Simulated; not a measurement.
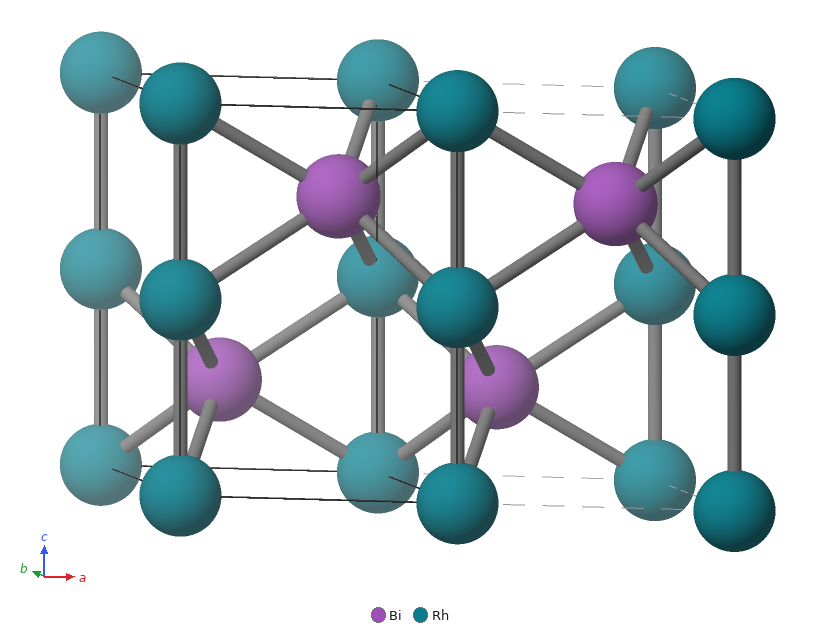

View slightly off an axis, drawn as a ball-and-stick model. The drawing covers 2×1×1 cells, and the solid lines enclose one conventional unit cell. Cell: a = 4.094 Å, b = 4.094 Å, c = 5.663 Å, α = 90.00°, β = 90.00°, γ = 120.00°.

- Chemical formula BiRh.
- The symmetry is that of P6_3/mmc (No. 194), on a primitive hexagonal lattice.
- The arrangement is known as nickel arsenide (NiAs) type.
- With Z = 2, the cell contains 2 Bi, 2 Rh.
- About every Bi there are six Rh at about 2.8 Å. Each Rh is bonded to six Bi and two Rh in a distorted cubic arrangement (about 2.8 Å to Bi, 2.8 Å to Rh).
- The bonds build a three-dimensional framework.

Starting structure: a structure as deposited in the Crystallography Open Database. Earlier steps of the study may have refined or changed the cell and positions. It was run through an electronic-structure code as a DFT input.

At this level of theory the cell isn't at rest (compressed, at 6 GPa), so its distances can differ from those at equilibrium, the more so the softer the solid.

The run behind this (4 atoms in its input) took 1.9 min on one thread (processor not recorded). Launch command: `dft run input.yaml --threads 1 --pin off --max-ram 3072MiB --backend cpu --events-out ev --progress --plain --runs-dir out`. The program was a development build.
